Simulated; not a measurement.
# Calculations on AlGaN2

## 1. Relaxation

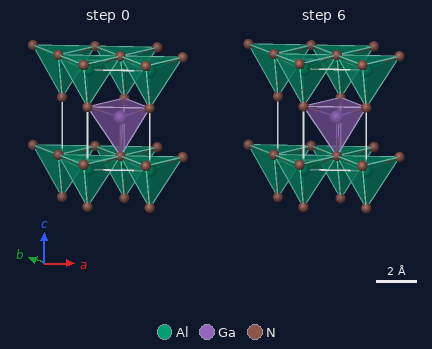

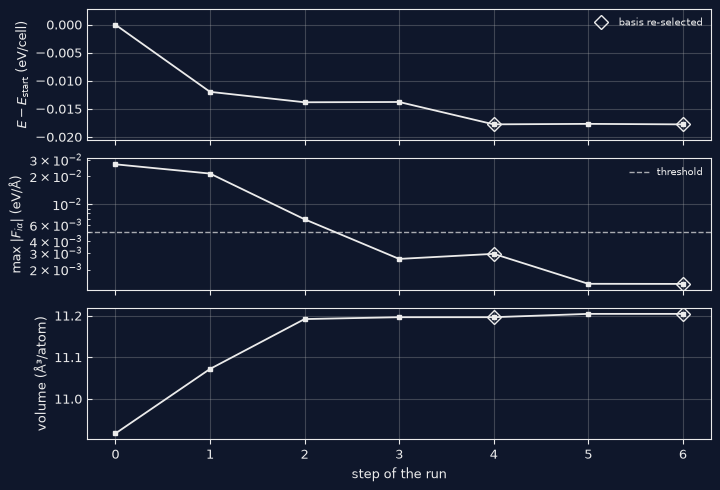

First and last geometry of a relaxation of solid AlGaN2 (set up in P3m1), with the history of the run. Style: polyhedral. Shown: the cell of the calculation, slightly off an axis.

The calculation used an electronic-structure code, DFT PBE, scalar-relativistic, plane waves, PAW.

The input:
```yaml
crystal:
  lattice:
    - [3.1452826441, 0.0, 0.0]
    - [-1.572641322, 2.7238946718, 0.0]
    - [0.0, 0.0, 5.09689373]
  atoms:
    - { symbol: Al, position: [0.0, 0.0, 0.99926377] }
    - { symbol: Ga, position: [0.66666667, 0.33333333, 0.49717421] }
    - { symbol: "N", position: [0.66666667, 0.33333333, 0.11180364] }
    - { symbol: "N", position: [0.0, 0.0, 0.62815839] }
basis:
  ecutwfc: 420
kpoints:
  mp_grid: { grid: [12, 12, 6] }
hamiltonian:
  xc: pbe
scf:
  occupations: { method: gaussian, width: 0.02 }
output:
  forces: true
  stress: true
  eigenvalues: true
relax:
  adjacent_minimum: "off"
  f_tol: 0.005
  max_steps: 80
  cell: { stress_tol: 0.05 }
```

Run as
```bash
dft run input.yaml --threads 4 --pin off --max-ram 10240MiB --backend cpu --events-out ev --progress --plain --runs-dir out
```

### Read the history and describe the run.

It converged. Over 4 accepted moves (6 points after the start) the energy falls by 17.8 meV per cell of the calculation. Largest force component: 0.027 eV/Å at the start, 0.0014 eV/Å at the end. The pressure goes from 5.04 to 0.00 GPa. At 2 points the geometry stayed and the basis and grid were re-selected for the new cell (energy shift of 4.0 meV per cell of the calculation at most each time). No atom moves by more than 0.005 Å relative to the cell. The drawn cell changes as follows: a = b 3.145 → 3.172 Å (+0.9 %), c 5.097 → 5.143 Å (+0.9 %); the volume changes by +2.6 %. Some distances before and after: Ga2–N3 1.964 → 1.983 Å, Al1–N4 1.891 → 1.909 Å, Ga2–N4 1.935 → 1.951 Å, Al1–N3 1.904 → 1.920 Å. The space group stays P3m1 (No. 156).

## 2. Dynamics

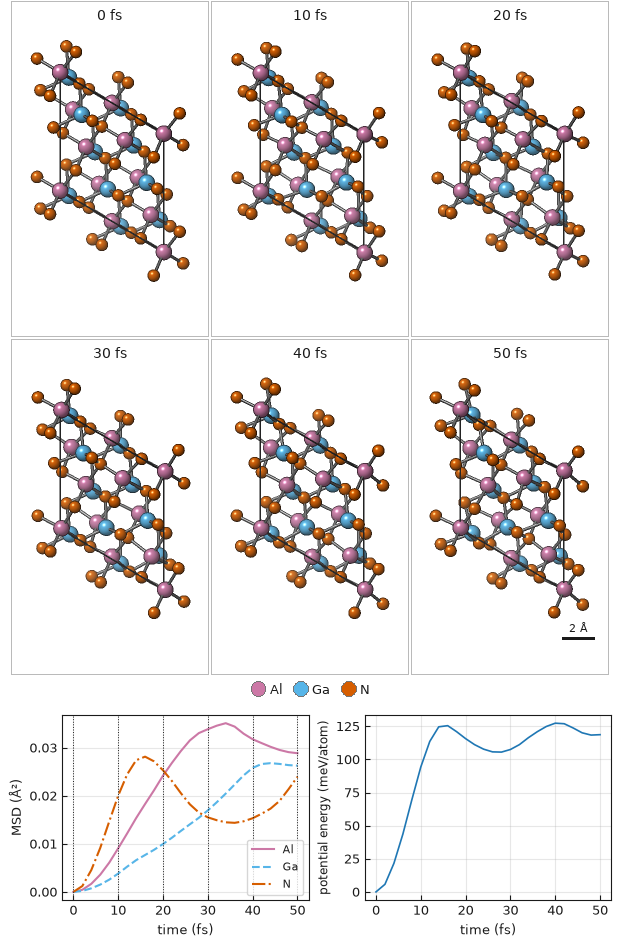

First-principles dynamics of a 32-atom cell of AlGaN2 (set up in P3m1), 50 fs long. Frames and the history of the run. A ball-and-stick model of the reduced simulation cell, seen along the b axis. Bonds to atoms that aren't drawn are left out. Lengths and directions refer to the drawn axes.

Theory: DFT PBE, scalar-relativistic, plane waves, PAW. Settings: plane-wave cutoff 420 eV; k-point mesh 2 × 2 × 2; Fermi-Dirac smearing 0.129 eV; volume 1.1 times that of the reference crystal; Langevin thermostat (NVT); set temperature 1500 K; time step 2 fs; friction 0.02 per fs.

Input
```yaml
crystal:
  lattice:
    - [4.911930687, -2.8359045044, -5.308784968]
    - [-4.911930687, 2.8359045044, -5.308784968]
    - [3.2746204581, 5.6718090087, 5.308784968]
  atoms:
    - { symbol: Al, position: [0.2503523063, 0.2503523063, 0.5] }
    - { symbol: Al, position: [0.7503523063, 0.7503523063, 0.5] }
    - { symbol: Al, position: [0.1253523063, 0.6253523063, 0.75] }
    - { symbol: Al, position: [0.6253523063, 0.1253523063, 0.75] }
    - { symbol: Al, position: [0.5003523063, 0.5003523063, 0.0] }
    - { symbol: Al, position: [0.0003523063, 0.0003523063, 0.0] }
    - { symbol: Al, position: [0.8753523063, 0.3753523063, 0.25] }
    - { symbol: Al, position: [0.3753523063, 0.8753523063, 0.25] }
    - { symbol: Ga, position: [0.4596978111, 0.2930311444, 0.25] }
    - { symbol: Ga, position: [0.9596978111, 0.7930311444, 0.25] }
    - { symbol: Ga, position: [0.3346978111, 0.6680311444, 0.5] }
    - { symbol: Ga, position: [0.8346978111, 0.1680311444, 0.5] }
    - { symbol: Ga, position: [0.7096978111, 0.5430311444, 0.75] }
    - { symbol: Ga, position: [0.2096978111, 0.0430311444, 0.75] }
    - { symbol: Ga, position: [0.0846978111, 0.4180311444, 0.0] }
    - { symbol: Ga, position: [0.5846978111, 0.9180311444, 0.0] }
    - { symbol: "N", position: [0.6525016185, 0.4858349518, 0.25] }
    - { symbol: "N", position: [0.1525016185, 0.9858349518, 0.25] }
    - { symbol: "N", position: [0.5275016185, 0.8608349518, 0.5] }
    - { symbol: "N", position: [0.0275016185, 0.3608349518, 0.5] }
    - { symbol: "N", position: [0.9025016185, 0.7358349518, 0.75] }
    - { symbol: "N", position: [0.4025016185, 0.2358349518, 0.75] }
    - { symbol: "N", position: [0.2775016185, 0.6108349518, 0.0] }
    - { symbol: "N", position: [0.7775016185, 0.1108349518, 0.0] }
    - { symbol: "N", position: [0.4359149257, 0.4359149257, 0.5] }
    - { symbol: "N", position: [0.9359149257, 0.9359149257, 0.5] }
    - { symbol: "N", position: [0.3109149257, 0.8109149257, 0.75] }
    - { symbol: "N", position: [0.8109149257, 0.3109149257, 0.75] }
    - { symbol: "N", position: [0.6859149257, 0.6859149257, 0.0] }
    - { symbol: "N", position: [0.1859149257, 0.1859149257, 0.0] }
    - { symbol: "N", position: [0.0609149257, 0.5609149257, 0.25] }
    - { symbol: "N", position: [0.5609149257, 0.0609149257, 0.25] }
basis:
  ecutwfc: 420
kpoints:
  mp_grid: { grid: [2, 2, 2], shift: [0.5, 0.5, 0.5] }
hamiltonian:
  xc: pbe
scf:
  occupations: { method: fermi_dirac, width: 0.1293 }
  lower_state_search: "off"
  convergence: { dr2_threshold: 1.0e-07 }
output:
  forces: true
  stress: true
md:
  timestep: 2.0
  n_steps: 25
  ensemble: nvt_langevin
  temperature: 1500.0
  initial_velocities: maxwell_boltzmann
  seed: 78211
  friction: 0.02
```

Launched with:
```bash
dft run input.yaml --threads 4 --pin off --max-ram 9216MiB --backend cpu --events-out ev --progress --plain --runs-dir out
```

### What happens in this trajectory?

The mean temperature in the second half is 957 K (standard deviation 149 K). That is still far from the set 1500 K: the thermostat hasn't settled it within this run. The temperature is still climbing (654 K in the second quarter, 1068 K in the last), so the run isn't equilibrated. The potential energy in the second half lies on average 117 meV per atom above the first frame. The mean pressure there is −10.8 GPa. Root-mean-square distances from the starting positions over the second half, with the common drift of all atoms taken out: Al 0.18 Å, Ga 0.15 Å, N 0.13 Å. The run lasts only 50 fs, too short to tell vibration from diffusion.

Cost: 9.5 min on 4 threads of AMD EPYC (Zen 3) (shared host), peak memory 1.4 GiB.

## 3. Dynamics

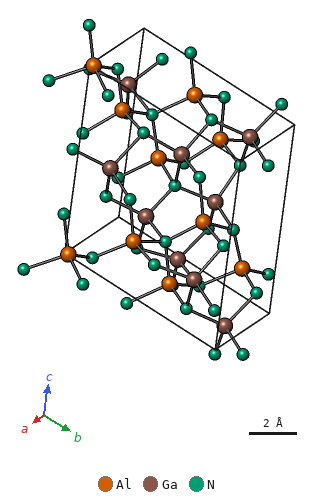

Starting frame of a dynamics run of a 32-atom cell of AlGaN$_{2}$. It starts from the last geometry of an earlier run, with fresh velocities. A ball-and-stick model of the reduced simulation cell, seen slightly off an axis. Bonds to atoms that aren't drawn are left out. Lengths and directions refer to the drawn axes.

All numbers below come from DFT PBE, scalar-relativistic, plane waves, PAW.

Input
```yaml
crystal:
  lattice:
    - [4.8516555112, -2.8011046155, -5.2436399227]
    - [-4.8516555112, 2.8011046155, -5.2436399227]
    - [3.2344370076, 5.6022092309, 5.2436399227]
  atoms:
    - { symbol: Al, position: [0.2552317903, 0.2720464198, 0.4990362583] }
    - { symbol: Al, position: [0.7376517338, 0.7445837817, 0.4956051982] }
    - { symbol: Al, position: [0.0871829058, 0.5851446314, 0.7247920596] }
    - { symbol: Al, position: [0.6052424875, 0.1179543449, 0.7425083092] }
    - { symbol: Al, position: [0.4805197942, 0.510120538, -0.0013145653] }
    - { symbol: Al, position: [-0.0078596395, 0.0213359635, 0.0028654868] }
    - { symbol: Al, position: [0.8406663727, 0.3638080586, 0.2178792724] }
    - { symbol: Al, position: [0.3628731274, 0.9061264795, 0.2600333754] }
    - { symbol: Ga, position: [0.4435408551, 0.2995936109, 0.2409253168] }
    - { symbol: Ga, position: [0.9446420993, 0.7961915642, 0.2567752415] }
    - { symbol: Ga, position: [0.3064141588, 0.6708627052, 0.4804587039] }
    - { symbol: Ga, position: [0.8365433043, 0.1610955557, 0.5003284621] }
    - { symbol: Ga, position: [0.6960781244, 0.5433594494, 0.7424219885] }
    - { symbol: Ga, position: [0.2178302442, 0.0169903087, 0.7509338724] }
    - { symbol: Ga, position: [0.1029739336, 0.4268766913, 0.0127419078] }
    - { symbol: Ga, position: [0.5612528066, 0.9066634345, -0.0054103781] }
    - { symbol: "N", position: [0.6495987012, 0.5012219943, 0.2499438438] }
    - { symbol: "N", position: [0.125083213, 1.0006851299, 0.2319861032] }
    - { symbol: "N", position: [0.5297629624, 0.8713575013, 0.4789784308] }
    - { symbol: "N", position: [-0.0018792066, 0.3552482562, 0.466115839] }
    - { symbol: "N", position: [0.8932708769, 0.7307298523, 0.7559822091] }
    - { symbol: "N", position: [0.3824529144, 0.2351689243, 0.7356181511] }
    - { symbol: "N", position: [0.2761973666, 0.6309927458, 0.0097763251] }
    - { symbol: "N", position: [0.7525116952, 0.0989198571, -0.0217168948] }
    - { symbol: "N", position: [0.4049617741, 0.4400100732, 0.4684432125] }
    - { symbol: "N", position: [0.9459781287, 0.9486106227, 0.5139894532] }
    - { symbol: "N", position: [0.3012157453, 0.7909989327, 0.7354987904] }
    - { symbol: "N", position: [0.8012392336, 0.3243305132, 0.7652330417] }
    - { symbol: "N", position: [0.6752216393, 0.6916873603, -0.002176028] }
    - { symbol: "N", position: [0.1693117249, 0.1876574601, -0.0363600179] }
    - { symbol: "N", position: [0.0289069944, 0.5661502259, 0.2339594307] }
    - { symbol: "N", position: [0.5350017767, 0.0661292868, 0.2451298234] }
basis:
  ecutwfc: 420
kpoints:
  mp_grid: { grid: [2, 2, 2], shift: [0.5, 0.5, 0.5] }
hamiltonian:
  xc: pbe
scf:
  occupations: { method: fermi_dirac, width: 0.1034 }
  lower_state_search: "off"
  convergence: { dr2_threshold: 1.0e-07 }
output:
  forces: true
  stress: true
md:
  timestep: 2.0
  n_steps: 35
  ensemble: nvt_langevin
  temperature: 1200.0
  initial_velocities: maxwell_boltzmann
  seed: 78212
  friction: 0.02
```

Command:
```bash
dft run input.yaml --threads 4 --pin off --max-ram 9216MiB --backend cpu --events-out ev --progress --plain --runs-dir out
```

**What does the trajectory do?**

The mean temperature in the second half is 1092 K (standard deviation 118 K). The potential energy in the second half lies on average 6.5 meV per atom above the first frame. The mean pressure there is −5.7 GPa. Root-mean-square distances from the starting positions over the second half, with the common drift of all atoms taken out: Al 0.29 Å, N 0.21 Å, Ga 0.20 Å. The run lasts only 70 fs, too short to tell vibration from diffusion.

Along the run (each row but the first and the last is the mean over the interval that it begins):

| time (fs) | potential energy (meV/atom) | T (K) | p (GPa) |
| --- | --- | --- | --- |
| 0.0 | 0.0 | 1162 | -6.2 |
| 8.0 | 20.4 | 1079 | -5.2 |
| 16.0 | 36.5 | 985 | -4.0 |
| 24.0 | 13.6 | 1018 | -4.5 |
| 32.0 | -15.9 | 1244 | -5.8 |
| 40.0 | -5.2 | 1104 | -6.0 |
| 48.0 | 17.1 | 997 | -5.6 |
| 56.0 | 12.1 | 1154 | -5.6 |
| 64.0 | 15.0 | 1017 | -5.5 |

The paths of the atoms, magnified 2 times:

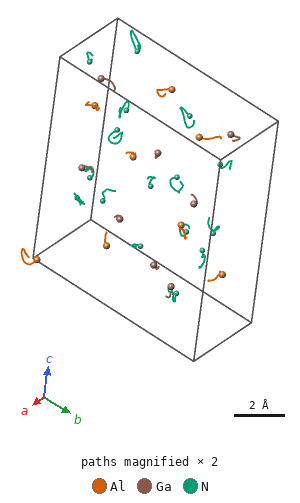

The run took 12 min on 4 threads of AMD EPYC (Zen 3), with other jobs on the host, peak memory 1.3 GiB.
